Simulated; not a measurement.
## Mending a geometry relaxation on SiO2

System: SiO2 (6 atoms in the cell).
Method of run A: DFT r2SCAN, scalar-relativistic, plane waves, PAW, no spin polarisation.

The structure derives from an entry of the Crystallography Open Database. The run did not end well. Text and figures count atoms from 1; the logs count them from 0 in places.

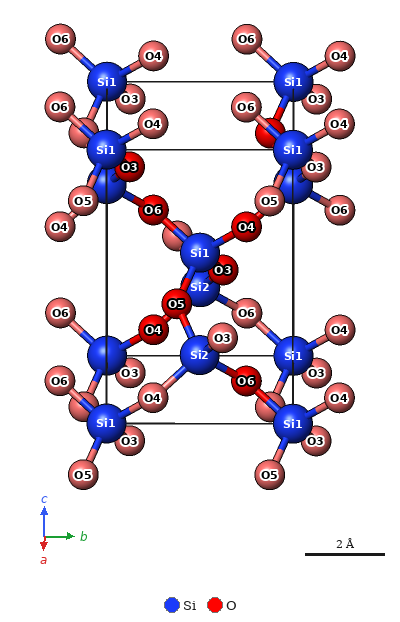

**Figure 1.** The starting structure (ball-and-stick view of the cell 2 times as large as that of the calculation, set on its symmetry axes, seen at an oblique angle; neighbours outside the cell are drawn fainter; atoms are numbered from 1 in the order of the input). An atom can appear more than once, as a periodic image. Near neighbours in the periodic cell (some may lie outside the picture): Si has 4 O at 1.62 Å; O has 2 Si at 1.62 Å.

## Input, run A
```yaml
crystal:
  lattice:
    - [-2.37405, 2.37405, 3.744]
    - [2.37405, -2.37405, 3.744]
    - [2.37405, 2.37405, -3.744]
  atoms:
    - { symbol: Si, position: [0.0, 0.0, 0.0] }
    - { symbol: Si, position: [0.75, 0.25, 0.5] }
    - { symbol: O, position: [0.99838, 0.625, 0.87338] }
    - { symbol: O, position: [0.375, 0.24838, 0.37338] }
    - { symbol: O, position: [0.75162, 0.125, 0.12662] }
    - { symbol: O, position: [0.875, 0.00162, 0.62662] }
basis:
  ecutwfc: 200
kpoints:
  mp_grid: { grid: [8, 8, 8] }
hamiltonian:
  xc: r2scan
scf:
  occupations: { method: gaussian, width: 0.02 }
output:
  forces: true
  stress: true
  eigenvalues: true
relax:
  adjacent_minimum: "off"
  f_tol: 0.01
  max_steps: 60
  cell: { stress_tol: 0.05 }
```

Launched with:
```bash
dft run input.yaml --threads 1 --pin off --max-ram 2560MiB --backend cpu --events-out ev --progress --plain --runs-dir out
```

Hardware: 1 thread of Oxide Virtual Turin-like (Zen 5), 32 GiB of memory available, shared host.

## Output, shortened to warnings, some set-up lines, iterations and results (run A)
```
Warning: basis.ecutwfc = 200 eV is below the records' recommended 500 eV, and the density's cutoff is lower with it unless basis.ecutrho_ratio is high enough to keep the records' density cutoff: compare with a run at a higher cutoff
Error: variable-cell relaxation did not converge after 60 `relax_step` rows, as none of its last 21 fresh-basis SCF(s) at a relaxed cell met both thresholds with a finite energy. The last misses `relax.cell.stress_tol`: largest allowed force component 1.12e-3 eV/Å (`relax.f_tol` 1.00e-2 eV/Å), stress off the target on the free part of the cell 3.08e-1 GPa (`relax.cell.stress_tol` 5.00e-2 GPa), …
Basis set: ecut = 200 eV, 557 PW (Γ), exchange–correlation on 96×96×96 points (64 copies of the dense FFT grid, shifted against one another)
Symmetry: 8 space group operations
k-points: 59 of 512 (time reversal used)
Initial density: superposition of atomic densities (neutral atoms: chi_scale 0, normalization atom), corrected by the library's trained network
[...]
SCF iter   1: F=—  HF=-3534.483772 eV  |F-HF|=—  |Δ(HF+E_count)|=         —  Δρ=1.29e-1  dr2=5.00e0  dr2_τ=5.69e-1  ethr=1.77e-3  ⟨swp⟩=6.5  Hψ=7326  notcnv=0
SCF iter   2: F=—  HF=-3533.274197 eV  |F-HF|=—  |Δ(HF+E_count)|=    1.21e0  Δρ=4.15e-2  dr2=5.87e-1  dr2_τ=2.11e-1  ethr=1.77e-3  ⟨swp⟩=3.0  Hψ=3148  notcnv=0  defer=108
SCF iter   3: F=—  HF=-3533.268141 eV  |F-HF|=—  |Δ(HF+E_count)|=   6.06e-3  Δρ=2.12e-2  dr2=8.71e-2  dr2_τ=3.94e-2  ethr=1.77e-3  ⟨swp⟩=2.6  Hψ=2130  notcnv=0  defer=108
SCF iter   4: F=—  HF=-3533.291741 eV  |F-HF|=—  |Δ(HF+E_count)|=   2.36e-2  Δρ=7.63e-3  dr2=1.21e-2  dr2_τ=4.67e-3  ethr=2.72e-4  ⟨swp⟩=2.0  Hψ=1436  notcnv=0  defer=108
SCF iter   5: F=—  HF=-3533.294925 eV  |F-HF|=—  |Δ(HF+E_count)|=   3.18e-3  Δρ=1.37e-3  dr2=4.04e-4  dr2_τ=1.80e-4  ethr=3.78e-5  ⟨swp⟩=3.0  Hψ=2144  notcnv=0  defer=108
[... 413 lines ...]
SCF iter   3: F=—  HF=-3533.385134 eV  |F-HF|=—  |Δ(HF+E_count)|=   3.42e-7  Δρ=3.23e-5  dr2=1.63e-7  dr2_τ=9.48e-8  ethr=3.76e-9  ⟨swp⟩=2.0  Hψ=2117  notcnv=0
SCF iter   4: F=—  HF=-3533.385134 eV  |F-HF|=—  |Δ(HF+E_count)|=   3.31e-7  Δρ=1.69e-6  dr2=7.55e-10  dr2_τ=1.90e-10  ethr=5.11e-10  ⟨swp⟩=2.6  Hψ=2113  notcnv=0
SCF iter   5: F=-3533.385134 eV  HF=-3533.385134 eV  |F-HF|=2.73e-12  |Δ(HF+E_count)|=   1.58e-9  Δρ=1.64e-7  dr2=1.63e-11  dr2_τ=2.38e-12  ethr=1.00e-12  ⟨swp⟩=5.2  Hψ=5096  …
SCF 60 converged in 5 iterations: F = -3533.385134 eV  dr2 = 1.63e-11
relax step  60: F+E_penalty+E_count = -3533.38513405 eV  Δ(F+E_penalty+E_count) = -2.648e-2 eV  max|allowed force component| = 1.124e-3 eV/Å  Δτ_max = 0.0000 Å  P = +0.043 …
basis re-selected at this cell: Δ(F+E_penalty+E_count) = -2.648e-2 eV, ΔP = +0.037 GPa vs the last step (what re-selecting the basis moved, of the pressure what is left beyond the Pulay correction that the steps carried, after the strain that the cell walked since its last selection, with what the …
Step failed. What follows is not a result of the run: it is the report of the last solve that finished, which converged after 5 SCF iterations.
Free energy (F): -3533.385134 eV
Harris-Foulkes:  -3533.385134 eV  (|F-HF|=2.73e-12)
Internal energy: -3533.385134 eV  (E = F + TS)
E sigma→0 (E₀):  -3533.385134 eV
Fermi energy:    3.574052 eV
--- Per-component energies (eV) ---
  E_band       = -213.512486
  E_kinetic    = 861.350034
  E_local      = -2219.765661  (includes V_loc(G=0)·N_el)
  E_nonlocal   = 175.460291
  E_hartree    = 810.343488
  E_xc         = -419.090847
  E_vxc        = -558.086012  (∫ρ·V_xc dr)
  E_paw        = -1658.404796  (= ΣΔE_a)
  E_vpaw       = -129.254428  (= ΣTr[D̂ρ^β])
  E_aug_tail   = 0.074610  (compensation charges beyond the density's cutoff)
  E_vtau       = 36.021866  (kinetic-family band-sum trace: ∫τ·v_τ [+ j·A + Jᵃ·Aᵃ] dr)
  E_ewald      = -1083.071623
  E_core_change = -0.280630  (= ΣΔE_core)
  E_smearing   = -0.000000  (= −TS)
  E_closure    = -0.000000  (closes the sum)
  Σ components = -3533.385134   (vs F -3533.385134, Δ=0.00e0)
--- Forces (eV/Å), atoms counted from 1 ---
  atom   1  Si     0.00000000    -0.00000000     0.00000000
  atom   2  Si    -0.00000000     0.00000000     0.00000000
  atom   3  O     -0.00000000     0.00112408     0.00000000
  atom   4  O      0.00112408     0.00000000     0.00000000
  atom   5  O     -0.00000000    -0.00112408    -0.00000000
  atom   6  O     -0.00112408    -0.00000000    -0.00000000
  max |Σ_I F_I| component: 5.72e-17 eV/Å
--- Stress (GPa, compression-positive) ---
        0.218743       0.000000      -0.000000
        0.000000       0.218743       0.000000
       -0.000000       0.000000      -0.308305
  P = ⅓ Tr σ = 0.0431 GPa (0.431 kbar)
End of that report.
[...]
```

> What should be changed in this input?

The run did not converge: “variable-cell relaxation did not converge after 60 `relax_step` rows, as none of its last 21 fresh-basis SCF(s) at a relaxed cell met both thresholds with a finite energy …” Its last values aren't those of a finished run. The program warns: the cutoff is below the recommended one.

A run of the same system that converges differs from this input as follows (lines with − go, lines with + come):
```diff
-  ecutwfc: 200
+  ecutwfc: 500
```

## Output, shortened to warnings, some set-up lines, iterations and results (run B)
```
Basis set: ecut = 500 eV, 2141 PW (Γ), exchange–correlation on 160×160×160 points (64 copies of the dense FFT grid, shifted against one another)
Symmetry: 8 space group operations
k-points: 59 of 512 (time reversal used)
Initial density: superposition of atomic densities (neutral atoms: chi_scale 0, normalization atom), corrected by the library's trained network
[...]
SCF iter   1: F=—  HF=-3559.947767 eV  |F-HF|=—  |Δ(HF+E_count)|=         —  Δρ=7.33e-3  dr2=4.61e-2  dr2_τ=5.21e-1  ethr=1.77e-3  ⟨swp⟩=7.1  Hψ=7781  notcnv=0
SCF iter   2: F=—  HF=-3560.112041 eV  |F-HF|=—  |Δ(HF+E_count)|=   1.64e-1  Δρ=4.55e-3  dr2=6.72e-3  dr2_τ=1.53e-3  ethr=1.44e-4  ⟨swp⟩=3.0  Hψ=3208  notcnv=0  defer=107
SCF iter   3: F=—  HF=-3560.111786 eV  |F-HF|=—  |Δ(HF+E_count)|=   2.56e-4  Δρ=1.55e-3  dr2=1.07e-3  dr2_τ=1.12e-4  ethr=2.10e-5  ⟨swp⟩=3.0  Hψ=2382  notcnv=0  defer=107
SCF iter   4: F=—  HF=-3560.111748 eV  |F-HF|=—  |Δ(HF+E_count)|=   3.72e-5  Δρ=2.37e-4  dr2=3.11e-5  dr2_τ=3.36e-6  ethr=3.34e-6  ⟨swp⟩=2.1  Hψ=2114  notcnv=0  defer=107
SCF iter   5: F=—  HF=-3560.111741 eV  |F-HF|=—  |Δ(HF+E_count)|=   7.81e-6  Δρ=5.16e-5  dr2=1.19e-6  dr2_τ=1.25e-7  ethr=9.73e-8  ⟨swp⟩=2.0  Hψ=2070  notcnv=0  defer=107
[... 47 lines ...]
SCF iter   5: F=—  HF=-3560.158583 eV  |F-HF|=—  |Δ(HF+E_count)|=   6.84e-8  Δρ=2.40e-6  dr2=1.77e-9  dr2_τ=2.30e-9  ethr=5.42e-11  ⟨swp⟩=2.0  Hψ=2242  notcnv=0
SCF iter   6: F=—  HF=-3560.158583 eV  |F-HF|=—  |Δ(HF+E_count)|=  2.43e-10  Δρ=3.82e-7  dr2=1.28e-10  dr2_τ=2.32e-11  ethr=5.52e-12  ⟨swp⟩=3.0  Hψ=2232  notcnv=0
SCF iter   7: F=-3560.158583 eV  HF=-3560.158583 eV  |F-HF|=3.18e-12  |Δ(HF+E_count)|=  3.64e-11  Δρ=5.20e-8  dr2=4.81e-12  dr2_τ=1.48e-13  ethr=1.00e-12  ⟨swp⟩=4.2  Hψ=4270  …
SCF 7 converged in 7 iterations: F = -3560.158583 eV  dr2 = 4.81e-12
relax step   7: F+E_penalty+E_count = -3560.15858275 eV  Δ(F+E_penalty+E_count) = -1.321e-3 eV  max|allowed force component| = 6.637e-4 eV/Å  Δτ_max = 0.0000 Å  P = -0.005 …
basis re-selected at this cell: Δ(F+E_penalty+E_count) = -1.321e-3 eV, ΔP = -0.010 GPa vs the last step (what re-selecting the basis moved, of the pressure what is left beyond the Pulay correction that the steps carried, after the strain that the cell walked since its last selection, with what the …
SCF converged after 7 iterations
Free energy (F): -3560.158583 eV
Harris-Foulkes:  -3560.158583 eV  (|F-HF|=3.18e-12)
Internal energy: -3560.158583 eV  (E = F + TS)
E sigma→0 (E₀):  -3560.158583 eV
Fermi energy:    3.627391 eV
--- Per-component energies (eV) ---
  E_band       = -211.471903
  E_kinetic    = 810.182266
  E_local      = -2342.277934  (includes V_loc(G=0)·N_el)
  E_nonlocal   = 236.027666
  E_hartree    = 869.967692
  E_xc         = -400.050804
  E_vxc        = -529.741361  (∫ρ·V_xc dr)
  E_paw        = -1683.799464  (= ΣΔE_a)
  E_vpaw       = -159.109869  (= ΣTr[D̂ρ^β])
  E_aug_tail   = 0.004226  (compensation charges beyond the density's cutoff)
  E_vtau       = 33.507831  (kinetic-family band-sum trace: ∫τ·v_τ [+ j·A + Jᵃ·Aᵃ] dr)
  E_ewald      = -1049.931602
  E_core_change = -0.280630  (= ΣΔE_core)
  E_smearing   = -0.000000  (= −TS)
  E_closure    = -0.000000  (closes the sum)
  Σ components = -3560.158583   (vs F -3560.158583, Δ=0.00e0)
--- Forces (eV/Å), atoms counted from 1 ---
  atom   1  Si     0.00000000    -0.00000000     0.00000000
  atom   2  Si     0.00000000     0.00000000     0.00000000
  atom   3  O     -0.00000000    -0.00066369     0.00000000
  atom   4  O     -0.00066369     0.00000000     0.00000000
  atom   5  O     -0.00000000     0.00066369    -0.00000000
  atom   6  O      0.00066369     0.00000000    -0.00000000
  max |Σ_I F_I| component: 2.26e-17 eV/Å
--- Stress (GPa, compression-positive) ---
       -0.008689      -0.000000       0.000000
       -0.000000      -0.008689       0.000000
        0.000000       0.000000       0.001779
  P = ⅓ Tr σ = -0.0052 GPa (-0.052 kbar)
--- Relaxed structure (6 steps of the walk, 6 accepted, 1 SCFs on fresh bases) ---
  F+E_penalty+E_count = -3560.15858275 eV   max|allowed force component| = 6.637e-4 eV/Å   (the final SCF, on the basis selected at the relaxed cell)
  cell:  # Å, volume = 89.4693 Å³
    - [-2.4733309162034334, 2.4733309162034334, 3.6563637196187067]
    - [2.4733309162034334, -2.4733309162034334, 3.6563637196187067]
[...]
```

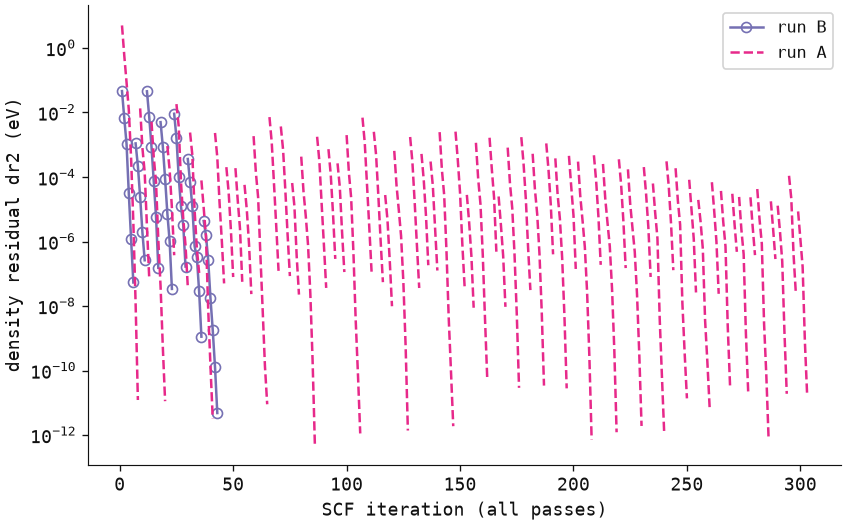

**Figure 2.** Convergence of the two runs: density residual dr2 against the SCF iteration. A break in a curve parts two SCF passes. Run B takes 43 iterations in all, and run A stops after 303.

## The two runs side by side

| quantity | run A | run B |
| --- | --- | --- |
| outcome | not converged | converged |
| free energy per atom (eV) | – | −593.3598 |
| gap on the mesh (eV) | – | 6.56 |
| pressure (GPa) | – | −0.01 |
| volume per atom (Å³) | – | 14.91 |
| largest force (eV/Å) | – | 0.001 |
| SCF iterations | – | 43 |
| irreducible k-points | – | 59 |
| wall time (shared host) | 3.6 min | 100 s |
